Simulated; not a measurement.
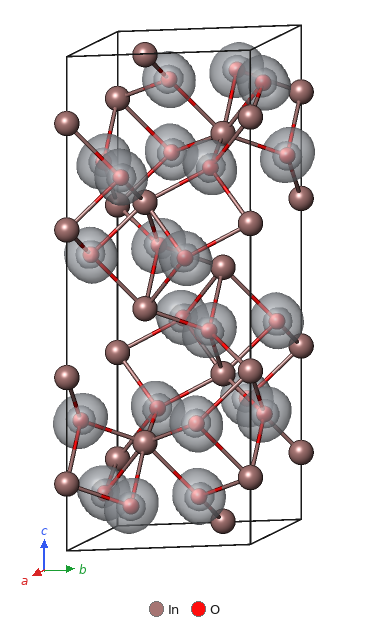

Figure 1: In₂O₃. Isosurface of the electron localisation function at 0.75 (grey), seen slightly off an axis. Core shells and regions of very low density are left out. Sticks mark near contacts.

Space group R-3; not relaxed (largest force 0.8 eV/Å).

Level of theory: DFT LDA, scalar-relativistic, plane waves, PAW.

Core electrons are frozen (PAW), and the valence fields are smoothed inside the atomic spheres.

### Identify the bonds, lone pairs and shells in this picture.

The ELF exceeds this value in 18 regions wrapped around O (the valence shell of each), counted in one cell of 30 atoms. Regions shared between cells count once.

Values along some short contacts:
In–O (2.09 Å): the ELF peaks at about 0.80 in the valence shell of O, 0.6 Å from its nucleus, and is about 0.20 at the midpoint: no localised pair shows between them. In–O (2.14 Å): the ELF peaks at about 0.80 in the valence shell of O, 0.6 Å from its nucleus, and is about 0.15 at the midpoint: no localised pair shows between them.

Time and hardware: a run of the LDA single point behind this (10 atoms in its input) took 9.6 s on 2 threads of Arm Neoverse V2, with a peak memory of 0.5 GiB. The command was `dft run input.yaml --threads 2 --pin off --max-ram 5120MiB --backend cpu --events-out ev --progress --plain --runs-dir out`. The host was shared, and the program was a development build.
